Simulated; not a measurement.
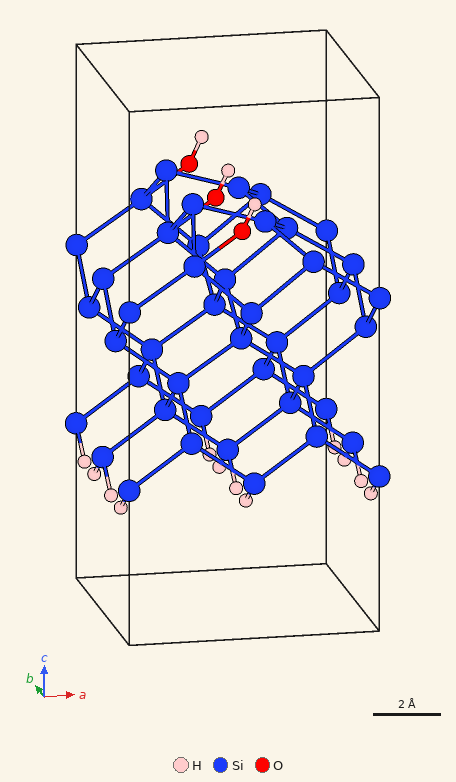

Fig. 1: The input geometry (ball-and-stick view of the 1 × 2 repeat of the cell, with the vacuum cut short, seen slightly off an axis). An atom can appear more than once, as a periodic image.

# Geometry relaxation, with input and output: Si₁₄H₅O (part 1 of 5)

The run: geometry relaxation of Si₁₄H₅O (slab, 20 atoms in the cell). Method and program: DFT PBE+D3(BJ), scalar-relativistic, plane waves, PAW, spin-polarised.

The structure derives from an entry of the Crystallography Open Database. The input holds or restrains some coordinates. Forces given for the steps count only the free coordinates.

### The program's output
```
Engine: dft, x86_64-unknown-linux-gnu
Pseudopotentials: kind: paw
Pseudopotential: H, paw, valence charge 1, recommended cutoff 420 eV (normal), H.paw
Pseudopotential: Si, paw, valence charge 4, recommended cutoff 420 eV (normal), Si.paw
Pseudopotential: O, paw, valence charge 6, recommended cutoff 420 eV (normal), O.paw
Functional definition: PBE
  parameter kappa = 0.804
  parameter beta = 0.06672455060314922
  exchange = pbe_x(kappa = kappa, mu = beta*pi^2/3)
  correlation = pbe_c(beta = beta)
Crystal: 20 atoms, lattice volume = 851.589 Å³
Basis set: ecut = 420 eV, 16701 PW (Γ), exchange–correlation on 108×54×400 points (8 copies of the dense FFT grid, shifted against one another)
Bands: 54, of which v1, the nominal top of the filled ones, is band 34 counted from 1 (33 counted from 0)
Symmetry: 1 space group operations
k-points: 18 of 32 (time reversal used)
Non-local potential: H, projectors of the file, l = 0: 2, l = 1: 1
Non-local potential: Si, projectors of the file, l = 0: 2, l = 1: 2, l = 2: 2
Non-local potential: O, projectors of the file, l = 0: 2, l = 1: 2, l = 2: 1
PAW form: soft (Blöchl's): semilocal exchange-correlation on the pseudo side does not see the compensation charge
PAW one-centre angular grid: H, 110 points (default); XC on 64 Gauss nodes
PAW one-centre angular grid: Si, 110 points (default); XC on 64 Gauss nodes
PAW one-centre angular grid: O, 110 points (default); XC on 64 Gauss nodes
Initial density: superposition of atomic densities (neutral atoms: chi_scale 0, normalization atom)
Starting moments: Σ|m| = 1 μB on 1 of 20 sites
Initial wavefunctions: pseudopotential atomic-orbital guess
Functional: x = pbe(κ = 0.804, μ = 0.2195149727645171), c = pbe(β = 0.06672455060314922)
SCF iter   1: F=—  HF=-9548.033023 eV  |F-HF|=—  |Δ(HF+E_count)|=         —  Δρ=2.66e-2 (↑1.77e-2 ↓2.66e-2)  dr2=1.60e1  dr2_m=6.51e-1  M=0.169 μB ∫|m|=0.274 μB  β_m=0.30  ethr=3.10e-3  p=0.000 e·Å  D=2.79e-7 V/Å  ΔV_dip=-0.00 eV  dr2_dipole=3.01e-1  V_vac-E_F(+/−)=6.82/6.82 eV  ⟨swp⟩=8.8  Hψ=11863  notcnv=0  defer=151
efield: sawtooth ramp at fractional position 0.9094 (placed from the atoms, in the widest stretch of the axis that holds none; the zero of the levels goes with the place), width 0.1000; the density the first Hamiltonian is built on has a dipole p = 0.000 e·Å; the dipole correction subtracts the counter field D = 2.79e-7 V/Å, which shifts the + side's vacuum level by -0.00 eV against the − side's; the planar-averaged density in the ramp window peaks in size at 1.1e-6 e/Å³
preconditioner: auto → LDOS  [metal: Δε(μ)=0.039 eV  Ē_g=8.968 eV  σ=0.050 eV  W_gap=0.39  n_scr=74 (ndim 8)  ℏωp=10.3 eV  f_vac=0.564  D(μ)=2.91/eV (n_scr^D=6)]
spin=Collinear: LDOS preconditioning applied to the charge; magnetization (m = ρ↑ − ρ↓) channel mixes plain (no charge-response kernel on spin).
SCF iter   2: F=—  HF=-9545.610059 eV  |F-HF|=—  |Δ(HF+E_count)|=    2.42e0  Δρ=1.77e-2 (↑1.14e-2 ↓1.77e-2)  dr2=6.21e0  dr2_m=3.33e-1  M=0.134 μB ∫|m|=0.231 μB  β_m=0.30  ethr=3.10e-3  p=0.045 e·Å  D=9.53e-3 V/Å  ΔV_dip=-0.28 eV  dr2_dipole=3.39e-2  V_vac-E_F(+/−)=5.93/6.21 eV  ⟨swp⟩=3.0  Hψ=3811  notcnv=0  defer=510  κ⁻¹=1.0e0(r=1)
preconditioner: auto → Resta (q_TF=auto, 1.786 Å⁻¹)  ε∞=2.4  [insulator: Δε(μ)=0.060 eV  Ē_g=8.800 eV  σ=0.050 eV  W_gap=0.54  n_scr=74 (ndim 8)  ℏωp=10.3 eV  f_vac=0.570  D(μ)=2.57/eV (n_scr^D=6)  ε∞_Penn≈2.4  vacuum switching on, ρ_ref=5.6e-3 e/Å³]
spin=Collinear: Resta preconditioning applied to the charge; magnetization (m = ρ↑ − ρ↓) channel mixes plain (no charge-response kernel on spin).
SCF iter   3: F=—  HF=-9544.208559 eV  |F-HF|=—  |Δ(HF+E_count)|=    1.40e0  Δρ=6.48e-3 (↑6.48e-3 ↓5.48e-3)  dr2=5.08e-1  dr2_m=1.61e-1  M=0.134 μB ∫|m|=0.243 μB  β_m=0.30  ethr=3.10e-3  p=-0.008 e·Å  D=-1.79e-3 V/Å  ΔV_dip=0.05 eV  dr2_dipole=2.32e-2  V_vac-E_F(+/−)=4.77/4.71 eV  ⟨swp⟩=3.0  Hψ=3100  notcnv=0  defer=510  κ⁻¹=5.3e-2(r=2)
SCF iter   4: F=—  HF=-9544.197856 eV  |F-HF|=—  |Δ(HF+E_count)|=   1.07e-2  Δρ=4.39e-3 (↑4.39e-3 ↓4.39e-3)  dr2=2.16e-1  dr2_m=9.64e-2  M=0.123 μB ∫|m|=0.208 μB  β_m=0.30  ethr=7.59e-4  p=0.043 e·Å  D=9.21e-3 V/Å  ΔV_dip=-0.27 eV  dr2_dipole=2.86e-2  V_vac-E_F(+/−)=4.62/4.89 eV  ⟨swp⟩=2.4  Hψ=2402  notcnv=0  defer=507  κ⁻¹=2.1e-2(r=3)
SCF iter   5: F=—  HF=-9544.209100 eV  |F-HF|=—  |Δ(HF+E_count)|=   1.12e-2  Δρ=2.97e-3 (↑2.95e-3 ↓2.97e-3)  dr2=5.08e-2  dr2_m=5.54e-2  M=0.122 μB ∫|m|=0.191 μB  β_m=0.30  ethr=3.23e-4  p=-0.009 e·Å  D=-1.98e-3 V/Å  ΔV_dip=0.06 eV  dr2_dipole=4.57e-3  V_vac-E_F(+/−)=4.65/4.59 eV  ⟨swp⟩=3.6  Hψ=2687  notcnv=0  defer=507  κ⁻¹=6.4e-3(r=4)
SCF iter   6: F=—  HF=-9544.220992 eV  |F-HF|=—  |Δ(HF+E_count)|=   1.19e-2  Δρ=2.27e-3 (↑2.27e-3 ↓1.96e-3)  dr2=7.86e-3  dr2_m=3.20e-2  M=0.116 μB ∫|m|=0.175 μB  β_m=0.30  ethr=7.59e-5  p=0.002 e·Å  D=4.03e-4 V/Å  ΔV_dip=-0.01 eV  dr2_dipole=1.25e-9  V_vac-E_F(+/−)=4.51/4.52 eV  ⟨swp⟩=2.7  Hψ=2719  notcnv=0  defer=502  κ⁻¹=6.3e-4(r=5)
SCF iter   7: F=—  HF=-9544.230925 eV  |F-HF|=—  |Δ(HF+E_count)|=   9.93e-3  Δρ=1.61e-3 (↑1.51e-3 ↓1.61e-3)  dr2=1.09e-3  dr2_m=1.88e-2  M=0.111 μB ∫|m|=0.161 μB  β_m=0.60  ethr=1.17e-5  p=0.006 e·Å  D=1.28e-3 V/Å  ΔV_dip=-0.04 eV  dr2_dipole=5.69e-5  V_vac-E_F(+/−)=4.48/4.51 eV  ⟨swp⟩=2.0  Hψ=3033  notcnv=0  defer=502
Mixer restart at iter 7: flushing history
spin-set hold released at iteration 7 (site moments contracting): the magnetisation degrees of freedom join the quasi-Newton model from the next iteration; the mixer history was flushed
SCF iter   8: F=—  HF=-9544.236445 eV  |F-HF|=—  |Δ(HF+E_count)|=   5.52e-3  Δρ=8.27e-4 (↑8.27e-4 ↓8.20e-4)  dr2=4.72e-4  dr2_m=5.18e-3  M=0.103 μB ∫|m|=0.141 μB  β_m=1.20  ethr=1.62e-6  p=0.009 e·Å  D=1.99e-3 V/Å  ΔV_dip=-0.06 eV  dr2_dipole=1.03e-6  V_vac-E_F(+/−)=4.47/4.53 eV  ⟨swp⟩=2.3  Hψ=2745  notcnv=0  defer=502  κ⁻¹=1.0e0(r=1)
density mixer auto → broyden: no gap read (density of states about μ 0.44 of a free-electron gas's, 74 screened modes)
SCF iter   9: F=—  HF=-9544.239009 eV  |F-HF|=—  |Δ(HF+E_count)|=   2.56e-3  Δρ=1.02e-4 (↑1.02e-4 ↓8.10e-5)  dr2=1.60e-4  dr2_m=4.06e-5  M=0.081 μB ∫|m|=0.101 μB  β_m=1.20  ethr=7.05e-7  p=0.011 e·Å  D=2.26e-3 V/Å  ΔV_dip=-0.07 eV  dr2_dipole=3.99e-5  V_vac-E_F(+/−)=4.46/4.53 eV  ⟨swp⟩=3.1  Hψ=3498  notcnv=0  defer=502  κ⁻¹=3.4e-2(r=2)
SCF iter  10: F=—  HF=-9544.239452 eV  |F-HF|=—  |Δ(HF+E_count)|=   4.44e-4  Δρ=6.80e-5 (↑6.80e-5 ↓6.65e-5)  dr2=8.50e-5  dr2_m=2.09e-5  M=0.073 μB ∫|m|=0.089 μB  β_m=1.20  ethr=2.38e-7  p=0.013 e·Å  D=2.71e-3 V/Å  ΔV_dip=-0.08 eV  dr2_dipole=4.38e-6  V_vac-E_F(+/−)=4.46/4.54 eV  ⟨swp⟩=2.0  Hψ=2770  notcnv=0  defer=502  κ⁻¹=6.8e-3(r=3)
SCF iter  11: F=—  HF=-9544.239908 eV  |F-HF|=—  |Δ(HF+E_count)|=   4.56e-4  Δρ=4.30e-5 (↑4.30e-5 ↓4.09e-5)  dr2=2.26e-5  dr2_m=8.76e-6  M=0.060 μB ∫|m|=0.072 μB  β_m=1.20  ethr=1.27e-7  p=0.013 e·Å  D=2.71e-3 V/Å  ΔV_dip=-0.08 eV  dr2_dipole=9.34e-7  V_vac-E_F(+/−)=4.46/4.54 eV  ⟨swp⟩=2.2  Hψ=2655  notcnv=0  defer=502  κ⁻¹=1.2e-3(r=4)
SCF iter  12: F=—  HF=-9544.240290 eV  |F-HF|=—  |Δ(HF+E_count)|=   3.82e-4  Δρ=2.29e-5 (↑2.14e-5 ↓2.29e-5)  dr2=1.45e-6  dr2_m=3.56e-6  M=0.036 μB ∫|m|=0.041 μB  β_m=1.20  ethr=3.36e-8  p=0.014 e·Å  D=2.93e-3 V/Å  ΔV_dip=-0.08 eV  dr2_dipole=1.82e-9  V_vac-E_F(+/−)=4.46/4.54 eV  ⟨swp⟩=30.3  Hψ=26883  notcnv=0  κ⁻¹=1.2e-4(r=5)
SCF iter  13: F=—  HF=-9544.240317 eV  |F-HF|=—  |Δ(HF+E_count)|=   2.73e-5  Δρ=1.74e-5 (↑1.68e-5 ↓1.74e-5)  dr2=6.77e-7  dr2_m=2.12e-6  M=0.027 μB ∫|m|=0.031 μB  β_m=1.20  ethr=2.16e-9  p=0.014 e·Å  D=2.95e-3 V/Å  ΔV_dip=-0.09 eV  dr2_dipole=4.29e-9  V_vac-E_F(+/−)=4.46/4.54 eV  ⟨swp⟩=15.4  Hψ=16835  notcnv=0  κ⁻¹=2.7e-5(r=6)
SCF iter  14: F=—  HF=-9544.240339 eV  |F-HF|=—  |Δ(HF+E_count)|=   2.12e-5  Δρ=6.62e-6 (↑6.60e-6 ↓6.62e-6)  dr2=4.85e-8  dr2_m=3.30e-7  M=0.011 μB ∫|m|=0.013 μB  β_m=1.20  ethr=1.01e-9  p=0.014 e·Å  D=2.95e-3 V/Å  ΔV_dip=-0.09 eV  dr2_dipole=5.80e-10  V_vac-E_F(+/−)=4.46/4.54 eV  ⟨swp⟩=19.8  Hψ=19947  notcnv=0  κ⁻¹=6.8e-6(r=7)
SCF iter  15: F=—  HF=-9544.240341 eV  |F-HF|=—  |Δ(HF+E_count)|=   2.74e-6  Δρ=3.70e-6 (↑3.70e-6 ↓3.61e-6)  dr2=2.43e-8  dr2_m=9.95e-8  M=0.007 μB ∫|m|=0.008 μB  β_m=1.20  ethr=7.24e-11  p=0.014 e·Å  D=2.95e-3 V/Å  ΔV_dip=-0.09 eV  dr2_dipole=2.00e-11  V_vac-E_F(+/−)=4.46/4.54 eV  ⟨swp⟩=14.6  Hψ=16279  notcnv=0  κ⁻¹=4.0e-6(r=8)
SCF iter  16: F=—  HF=-9544.240342 eV  |F-HF|=—  |Δ(HF+E_count)|=   1.06e-6  Δρ=1.82e-6 (↑1.82e-6 ↓1.73e-6)  dr2=8.22e-9  dr2_m=2.29e-8  M=0.003 μB ∫|m|=0.004 μB  β_m=1.20  ethr=3.63e-11  p=0.014 e·Å  D=2.94e-3 V/Å  ΔV_dip=-0.09 eV  dr2_dipole=8.63e-13  V_vac-E_F(+/−)=4.46/4.54 eV  ⟨swp⟩=12.8  Hψ=15056  notcnv=0  κ⁻¹=8.9e-7(r=8)
SCF iter  17: F=-9544.240343 eV  HF=-9544.240343 eV  |F-HF|=8.19e-8  |Δ(HF+E_count)|=   4.86e-7  Δρ=5.76e-7 (↑5.61e-7 ↓5.76e-7)  dr2=2.44e-9  dr2_m=1.94e-9  M=0.001 μB ∫|m|=0.001 μB  ethr=1.23e-11  p=0.014 e·Å  D=2.94e-3 V/Å  ΔV_dip=-0.09 eV  dr2_dipole=8.71e-12  V_vac-E_F(+/−)=4.46/4.54 eV  ⟨swp⟩=13.5  Hψ=14661  notcnv=0
WARN: the starting moments were not kept: the SCF closed with an absolute magnetisation of 1.3e-3 μB, where they sum to 1 μB in size (1 site). That is at most 0.1 of that sum. Measured as dr2_m measures the in/out step, that magnetisation stands 1.7e-7 eV from none, at or under the dr2_threshold of 2.3e-5 eV: it is no larger than a step whose dr2_m would equal this threshold. The system may hold no moment; this SCF shows only that its start led to no more than that. To try another start: raise the starting moments (crystal.atoms[].spin, magnetization.per_species, magnetization.initial_magnetization, or on a non-collinear deck that types none of these the spinor_matrix: blocks that start its atoms; where the total moment is fixed, keep their sum and leave initial_magnetization as it is; typed ones take the place of any that the run laid by itself, positive ones on a crystal's lanthanoids without a Hubbard term where scf.initial_density.shell_occupations: [] is typed) or, if the notice of its spin-set hold's release reads "site moments contracting" or "site moments show no strong build", lengthen the hold (scf.mixing.spin_hold: { on: { confirm: 4 } }). Each may lead to a state that holds a moment. A second SCF, from the converged charge density, with the starting moments and any scf.initial_density.shell_occupations laid on it anew, would have followed, and was not run: the deck does not ask for one (magnetization.retry_lost_moments is false, the default). To let it run, set magnetization.retry_lost_moments: true and run the deck again, where that key's refused combinations let it; where memory then withholds it, that run's warning says so.
SCF 1 converged in 17 iterations: F = -9544.240343 eV  dr2 = 2.44e-9
  greatest PAW one-centre occupation: 0.883 electrons in one spin orbital (limit 2), on the O atom at site 18 (counted from 0), in its partial waves of l = 0
relax step   1: F+E_penalty+E_count = -9544.24034303 eV  Δ(F+E_penalty+E_count) = +0.000e0 eV  max|allowed force component| = 1.970e0 eV/Å  Δτ_max = 0.0000 Å  (17 SCF iters, dr2 threshold 2.25e-5 eV, accepted)
Initial density: handed on by an earlier stage of this run
Starting moments: Σ|m| = 1 μB on 1 of 20 sites; this step starts from the density that it was given
Initial wavefunctions: those handed on with the density
iter 1 solved again at ethr=2.06e-4 eV; its pass at ethr=3.10e-3 eV (dr2=1.38e-1 eV) is discarded
```

Run time: the PBE+D3(BJ) relaxation behind this (20 atoms in its input) took 47 min (wall time) on 4 threads of Intel Xeon at 2.7 GHz, with a peak memory of 2.5 GiB. Launch command: `dft run input.yaml --threads 4 --pin off --max-ram 10240MiB --backend cpu --events-out ev --progress --plain --runs-dir out`. The host was shared, so the time is rough. The program was a development build.
